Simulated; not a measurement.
System: SnS, space group Cmcm (No. 63).

The given structure:
```xyz
8
Lattice="4.0382 0.0000 0.0000 0.0000 11.3061 0.0000 0.0000 0.0000 4.0394" Properties=species:S:1:pos:R:3 pbc="T T T"
Sn    2.0191    7.0474    3.0295
Sn    0.0000    9.9118    1.0098
Sn    0.0000    1.3943    3.0295
Sn    2.0191    4.2587    1.0098
S     2.0191    9.6352    3.0295
S     0.0000    7.3239    1.0098
S     0.0000    3.9822    3.0295
S     2.0191    1.6709    1.0098
```

Method: energy, stress and cell of a relaxed crystal along a series of strains, atoms and what the cell freedom names relaxed within the symmetry; stress is positive in compression; plane waves with PAW datasets, Γ-centred k mesh; energies extrapolated to zero smearing. Level: PBEsol, no spin polarisation.

- wave cutoff: 420 eV
- k mesh: 10×4×10
- occupations: Gaussian
- smearing width: 0.1 eV
- strain kind: isotropic
- cell freedom: cell held, all vectors scaled

Predict the energy change, stress zz and stress xx against strain. The strain takes the values −4, −2, 0, 2 %.

The energy rises on both sides of the starting structure, which is therefore the lowest of these points. The energy change is 56.99 meV/atom at strain −4 % and 10.85 meV/atom at 2 %; the lowest computed point is at strain 0 % (0.00 meV/atom), and no other minimum shows among the points. The stress zz falls from 8.45 GPa at strain −4 % to −2.75 GPa at 2 %, and changes sign near 0 %. The stress xx falls from 8.74 GPa at strain −4 % to −2.76 GPa at 2 %, and changes sign near 0 %.

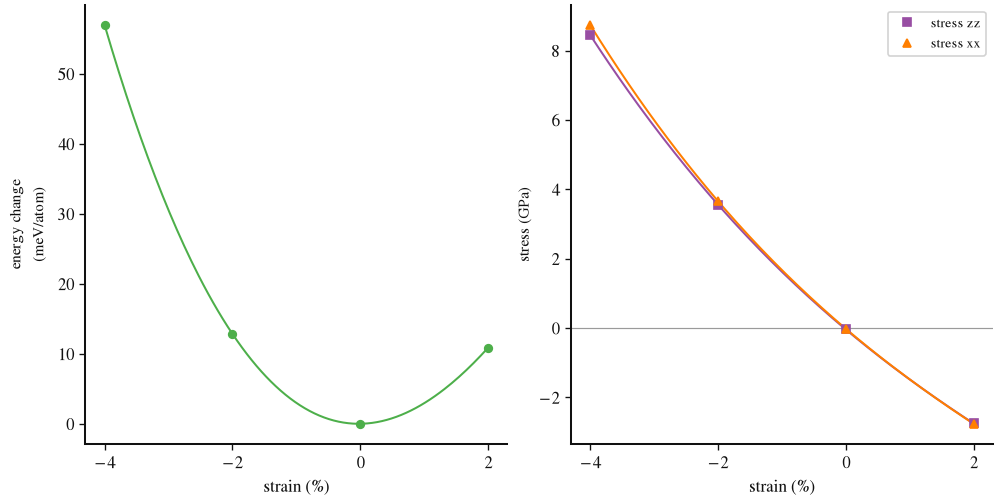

Caveats: a crossing between the sampled k points may be missed.

Wall time of the runs with 8 atoms in the input: PBEsol single point, 52 s; PBEsol relaxation (3 runs), 2.4 to 4.2 min each. They ran on one thread of Intel Xeon Platinum 8488C (Sapphire Rapids). Launch command: `dft run input.yaml --threads 1 --pin off --max-ram 2560MiB --backend cpu --events-out ev --progress --plain --runs-dir out`. This isn't a like-for-like benchmark. The hosts were shared, and the program was a development build.
